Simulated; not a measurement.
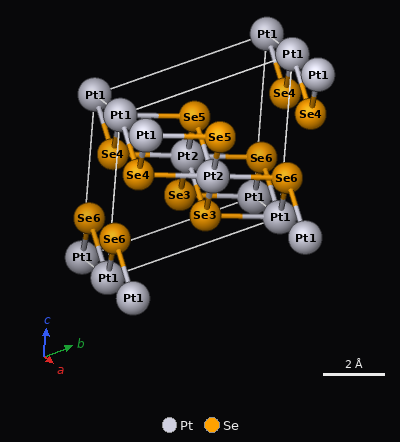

**Figure 1.** The structure as given in the input (ball-and-stick view of the cell of the calculation, repeated 2 × 1 × 1, seen slightly off an axis; atoms are numbered from 1 in the order of the input). Near neighbours in the crystal (not all of them lie inside the picture): Pt has 6 Se at 2.53 Å; Se has 3 Pt at 2.53 Å.

# What a change does: single-point calculation on PtSe$_{2}$

System: PtSe$_{2}$ (P-3m1, 6 atoms in the cell).
Method of the first run: DFT, PBE, dispersion d3bj, plane waves, PAW, Ueff = 1 eV on Pt d, no spin polarisation.

The structure derives from an entry of the Crystallography Open Database. Text and figures count atoms from 1; the logs count them from 0 in places.

**Input file, the first run**
```yaml
crystal:
  lattice:
    - [3.7717024412, 0.0, 0.0]
    - [1.8858512206, -3.2663901296, -4.821826355]
    - [1.8858512206, 3.2663901296, -4.821826355]
  atoms:
    - { symbol: Pt, position: [0.0, 1.0, 0.0] }
    - { symbol: Pt, position: [0.5, 0.5, 0.5] }
    - { symbol: Se, position: [0.1327718736, 0.533894793, 0.2005614597] }
    - { symbol: Se, position: [0.6327718736, 0.033894793, 0.7005614597] }
    - { symbol: Se, position: [0.8672281264, 0.466105207, 0.7994385403] }
    - { symbol: Se, position: [0.3672281264, 0.966105207, 0.2994385403] }
basis:
  ecutwfc: 420
kpoints:
  mp_grid: { grid: [10, 10, 10] }
hamiltonian:
  xc: pbe
  dispersion: d3bj
  hubbard: { sites: [{ species: Pt, l: d, u_eff: 1.0 }], double_counting: fll }
scf:
  occupations: { method: gaussian, width: 0.15 }
output:
  forces: true
  eigenvalues: true
  stress: true
```

Launched with:
```bash
dft run input.yaml --threads 2 --pin off --max-ram 5120MiB --backend cpu --events-out ev --progress --plain --runs-dir out
```

Hardware: 2 threads of Intel Xeon (Granite Rapids), 32 GiB of memory available, shared host.

**Output, shortened to warnings, some set-up lines, iterations and results (the first run)**
```
Basis set: ecut = 420 eV, 2337 PW (Γ), exchange–correlation on 54×90×90 points (8 copies of the dense FFT grid, shifted against one another)
Symmetry: 8 space group operations
k-points: 282 of 1000
Initial density: superposition of atomic densities (chi_scale 0.1, normalization cell, long waves of neutral atoms under a Hubbard term (reshape's long-wave potential 0.01 eV rms, cloud 2.56 Å wide))
[...]
SCF iter   1: F=—  HF=-46926.606462 eV  |F-HF|=—  |Δ(HF+E_count)|=         —  Δρ=4.61e-2  dr2=1.10e0  ethr=1.09e-3  ⟨swp⟩=1.1  Hψ=74217  notcnv=0
SCF iter   2: F=—  HF=-46926.589125 eV  |F-HF|=—  |Δ(HF+E_count)|=   1.73e-2  Δρ=2.64e-2  dr2=4.40e-1  ethr=1.09e-3  ⟨swp⟩=2.0  Hψ=19621  notcnv=0
SCF iter   3: F=—  HF=-46926.546799 eV  |F-HF|=—  |Δ(HF+E_count)|=   4.23e-2  Δρ=4.36e-3  dr2=2.99e-2  ethr=4.40e-4  ⟨swp⟩=2.4  Hψ=23595  notcnv=0
SCF iter   4: F=—  HF=-46926.544066 eV  |F-HF|=—  |Δ(HF+E_count)|=   2.73e-3  Δρ=1.45e-3  dr2=5.52e-3  ethr=2.99e-5  ⟨swp⟩=2.0  Hψ=22377  notcnv=0  defer=1
SCF iter   5: F=—  HF=-46926.544257 eV  |F-HF|=—  |Δ(HF+E_count)|=   1.92e-4  Δρ=5.11e-4  dr2=4.46e-4  ethr=5.52e-6  ⟨swp⟩=2.0  Hψ=21789  notcnv=0  defer=1
SCF iter   6: F=—  HF=-46926.544299 eV  |F-HF|=—  |Δ(HF+E_count)|=   4.16e-5  Δρ=2.04e-4  dr2=9.60e-5  ethr=4.46e-7  ⟨swp⟩=2.0  Hψ=28966  notcnv=0  defer=1
SCF iter   7: F=—  HF=-46926.544254 eV  |F-HF|=—  |Δ(HF+E_count)|=   4.44e-5  Δρ=7.67e-5  dr2=9.26e-6  ethr=9.60e-8  ⟨swp⟩=2.0  Hψ=28469  notcnv=0  defer=1
SCF iter   8: F=—  HF=-46926.544258 eV  |F-HF|=—  |Δ(HF+E_count)|=   3.49e-6  Δρ=3.43e-5  dr2=2.06e-6  ethr=9.26e-9  ⟨swp⟩=2.0  Hψ=24290  notcnv=0  defer=1
SCF iter   9: F=—  HF=-46926.544258 eV  |F-HF|=—  |Δ(HF+E_count)|=   4.64e-7  Δρ=8.70e-6  dr2=1.52e-7  ethr=2.06e-9  ⟨swp⟩=2.0  Hψ=21513  notcnv=0  defer=1
SCF iter  10: F=-46926.544259 eV  HF=-46926.544259 eV  |F-HF|=8.45e-9  |Δ(HF+E_count)|=   1.04e-7  Δρ=2.52e-6  dr2=8.34e-9  ethr=1.00e-10  ⟨swp⟩=6.2  Hψ=58471  notcnv=0
SCF 1 converged in 10 iterations: F = -46926.544259 eV  dr2 = 8.34e-9
SCF converged after 10 iterations
Free energy (F): -46926.544259 eV
Harris-Foulkes:  -46926.544259 eV  (|F-HF|=8.45e-9)
Internal energy: -46926.528707 eV  (E = F + TS)
E sigma→0 (E₀):  -46926.536483 eV
Entropy (-TS):   -0.015551 eV (-2.592 meV/atom)
Fermi energy:    13.578812 eV
--- Per-component energies (eV) ---
  E_band       = -1877.916949
  E_kinetic    = 1750.060034
  E_local      = -12948.081208  (includes V_loc(G=0)·N_el)
  E_nonlocal   = -1979.268403
  E_hartree    = 6007.360263
  E_xc         = -941.466187
  E_vxc        = -1000.049221  (∫ρ·V_xc dr)
  E_hubbard    = 0.922493  (on-site DFT+U / exact-exchange correction)
  E_vhub       = -6.928219  (the Hubbard potential's part of the band-sum identity)
  E_paw        = -26556.837630  (= ΣΔE_a)
  E_vpaw       = 291.632158  (= ΣTr[D̂ρ^β])
  E_aug_tail   = -0.002010  (compensation charges beyond the density's cutoff)
  E_ewald      = -12256.274992
  E_disp       = -2.941069  (pairwise vdW)
  E_smearing   = -0.015551  (= −TS)
  E_closure    = 0.000000  (closes the sum)
  Σ components = -46926.544259   (vs F -46926.544259, Δ=0.00e0)
--- Forces (eV/Å), atoms counted from 1 ---
  atom   1  Pt     0.00000000     0.00000000     0.00000000
  atom   2  Pt     0.00000000     0.00000000     0.00000000
  atom   3  Se     0.00000000    -0.00093076     0.02736631
  atom   4  Se     0.00000000    -0.00093076     0.02736631
  atom   5  Se     0.00000000     0.00093076    -0.02736631
  atom   6  Se     0.00000000     0.00093076    -0.02736631
  max |Σ_I F_I| component: 1.08e-19 eV/Å
--- Stress (GPa, compression-positive) ---
        0.115415       0.000000       0.000000
        0.000000       0.063027      -0.013580
        0.000000      -0.013581      -0.049694
  P = ⅓ Tr σ = 0.0429 GPa (0.429 kbar)
Occupation matrices written to [file]
```

The second run used a changed input.

**The two runs side by side**

```tsv
quantity	the first run	the second run
outcome	converged	converged
free energy per atom (eV)	−7821.0907	−7821.2461
energy per atom, smearing taken to zero (eV)	−7821.0894	−7821.2448
gap on the mesh (eV)	0.00	0.00
pressure (GPa)	0.04	−0.01
largest force (eV/Å)	0.027	0.005
SCF iterations	10	6
irreducible k-points	282	282
plane waves at Γ	2337	2337
wall time (shared host)	36 s	20 s
```

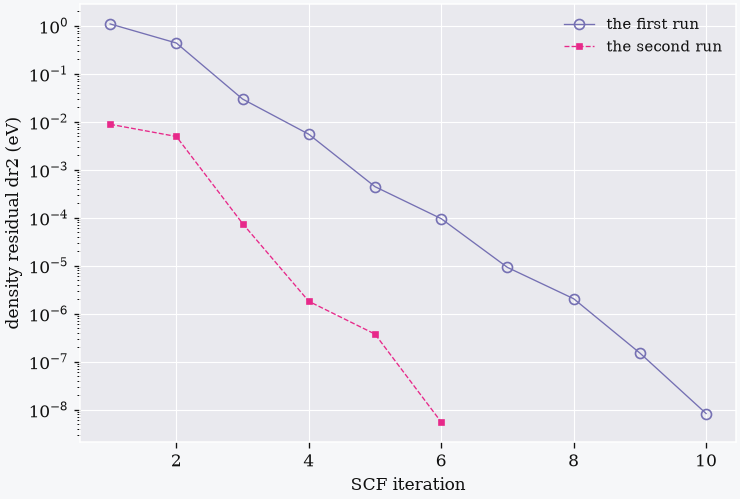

**Figure 2.** Convergence of the two runs: density residual dr2 against the SCF iteration. The first run takes 10 iterations in all, and the second run takes 6.

Which change of the input explains these differences?

The change (lines with − go, lines with + come):
```diff
-  hubbard: { sites: [{ species: Pt, l: d, u_eff: 1.0 }], double_counting: fll }
```

The total energies belong to different models, so their difference says nothing on which is more stable or more accurate. The largest force goes from 0.027 to 0.005 eV/Å. The SCF takes 6 iterations against 10. On the same kind of shared host the second run took about 0.57 times as long. The two runs start from different initial densities, which also moves the count.

**Output, shortened to warnings, some set-up lines, iterations and results (the second run)**
```
Basis set: ecut = 420 eV, 2337 PW (Γ), exchange–correlation on 54×90×90 points (8 copies of the dense FFT grid, shifted against one another)
Symmetry: 8 space group operations
k-points: 282 of 1000
Initial density: superposition of atomic densities (neutral atoms: chi_scale 0, normalization atom), corrected by the library's trained network
[...]
SCF iter   1: F=—  HF=-46927.474427 eV  |F-HF|=—  |Δ(HF+E_count)|=         —  Δρ=2.95e-3  dr2=8.90e-3  ethr=1.77e-3  ⟨swp⟩=5.4  Hψ=56737  notcnv=0  defer=40
SCF iter   2: F=—  HF=-46927.477223 eV  |F-HF|=—  |Δ(HF+E_count)|=   2.80e-3  Δρ=1.67e-3  dr2=4.96e-3  ethr=8.90e-6  ⟨swp⟩=2.1  Hψ=29868  notcnv=0  defer=47
SCF iter   3: F=—  HF=-46927.476310 eV  |F-HF|=—  |Δ(HF+E_count)|=   9.13e-4  Δρ=2.80e-4  dr2=7.60e-5  ethr=4.96e-6  ⟨swp⟩=2.0  Hψ=20653  notcnv=0  defer=47
SCF iter   4: F=—  HF=-46927.476316 eV  |F-HF|=—  |Δ(HF+E_count)|=   5.91e-6  Δρ=3.80e-5  dr2=1.82e-6  ethr=7.60e-8  ⟨swp⟩=2.0  Hψ=29426  notcnv=0  defer=47
SCF iter   5: F=—  HF=-46927.476317 eV  |F-HF|=—  |Δ(HF+E_count)|=   7.26e-7  Δρ=1.21e-5  dr2=3.77e-7  ethr=1.82e-9  ⟨swp⟩=3.0  Hψ=31810  notcnv=0  defer=47
SCF iter   6: F=-46927.476317 eV  HF=-46927.476317 eV  |F-HF|=1.17e-8  |Δ(HF+E_count)|=   3.68e-8  Δρ=2.84e-6  dr2=5.53e-9  ethr=1.00e-10  ⟨swp⟩=8.2  Hψ=67414  notcnv=0
SCF 1 converged in 6 iterations: F = -46927.476317 eV  dr2 = 5.53e-9
SCF converged after 6 iterations
Free energy (F): -46927.476317 eV
Harris-Foulkes:  -46927.476317 eV  (|F-HF|=1.17e-8)
Internal energy: -46927.461029 eV  (E = F + TS)
E sigma→0 (E₀):  -46927.468673 eV
Entropy (-TS):   -0.015288 eV (-2.548 meV/atom)
Fermi energy:    13.630229 eV
--- Per-component energies (eV) ---
  E_band       = -1873.161817
  E_kinetic    = 1749.223084
  E_local      = -12944.781521  (includes V_loc(G=0)·N_el)
  E_nonlocal   = -1979.814875
  E_hartree    = 6005.044693
  E_xc         = -941.433630
  E_vxc        = -1000.005029  (∫ρ·V_xc dr)
  E_paw        = -26556.480710  (= ΣΔE_a)
  E_vpaw       = 292.130202  (= ΣTr[D̂ρ^β])
  E_aug_tail   = -0.002010  (compensation charges beyond the density's cutoff)
  E_ewald      = -12256.274992
  E_disp       = -2.941069  (pairwise vdW)
  E_smearing   = -0.015288  (= −TS)
  E_closure    = -0.000000  (closes the sum)
  Σ components = -46927.476317   (vs F -46927.476317, Δ=0.00e0)
--- Forces (eV/Å), atoms counted from 1 ---
  atom   1  Pt     0.00000000    -0.00000000     0.00000000
  atom   2  Pt     0.00000000     0.00000000     0.00000000
  atom   3  Se     0.00000000    -0.00049069    -0.00467998
  atom   4  Se     0.00000000    -0.00049069    -0.00467998
  atom   5  Se     0.00000000     0.00049069     0.00467998
  atom   6  Se     0.00000000     0.00049069     0.00467998
  max |Σ_I F_I| component: 3.47e-18 eV/Å
--- Stress (GPa, compression-positive) ---
        0.023340       0.000000       0.000000
        0.000000      -0.029660      -0.012014
        0.000000      -0.012014      -0.035716
  P = ⅓ Tr σ = -0.0140 GPa (-0.140 kbar)
```

For both runs: Spin–orbit coupling is left out, which matters for Pt.
